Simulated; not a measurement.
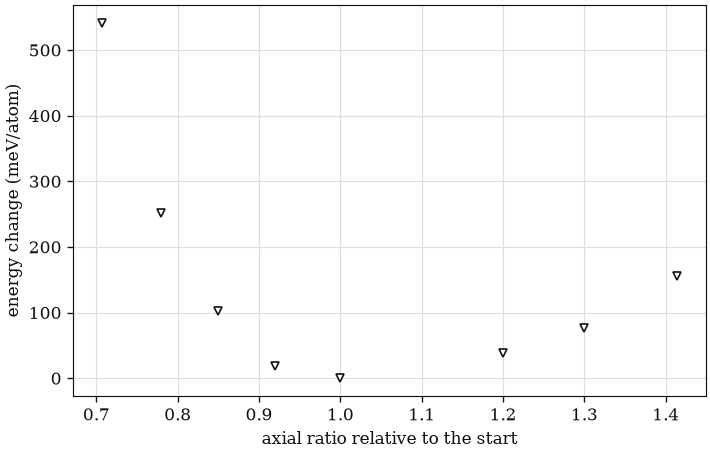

The figure shows the energy change against relative axial ratio for Se, space group Pm-3m (No. 221).

The given structure:
```
CELL_PARAMETERS angstrom
2.81056 0.00000 0.00000
0.00000 2.81056 0.00000
0.00000 0.00000 2.81056
ATOMIC_POSITIONS crystal
Se 0.00000 0.00000 0.00000
```

Calculation: deformation of a crystal at fixed volume, lengths along the axis scaled against those across it, fractional coordinates fixed, by plane-wave density functional theory with PAW datasets, free energies less that of the undisturbed cell, pressure positive in compression; scalar-relativistic. Level: LDA, no spin polarisation.

wave cutoff 420 eV; k mesh 18×18×18; occupations Gaussian; smearing width 0.15 eV; k shift (0, 0, 0) (mesh steps); start as given; path tetragonal; axis direction (0, 0, 1) (Cartesian unit vector).

From this curve and the settings, what does the calculation give for the pressure at the same points?

The pressure goes from 14.5 GPa at relative axial ratio 0.707 to 8.9 GPa at 1.414, not monotonically, with a low of −3.5 GPa at 1.000, and changes sign near 0.85 and 1.21.

```csv
axial ratio relative to the start,pressure (GPa)
0.707,14.5
0.780,4.6
0.850,-0.2
0.920,-2.7
1.000,-3.5
1.200,-0.5
1.300,3.2
1.414,8.9
```

Limits of the calculation: reference crystal is not relaxed.

Timing: 8 of the runs behind this (LDA single point) took 3 to 8 s of wall time each (median 7.8 s), on one thread (processor not recorded). The program was a development build.
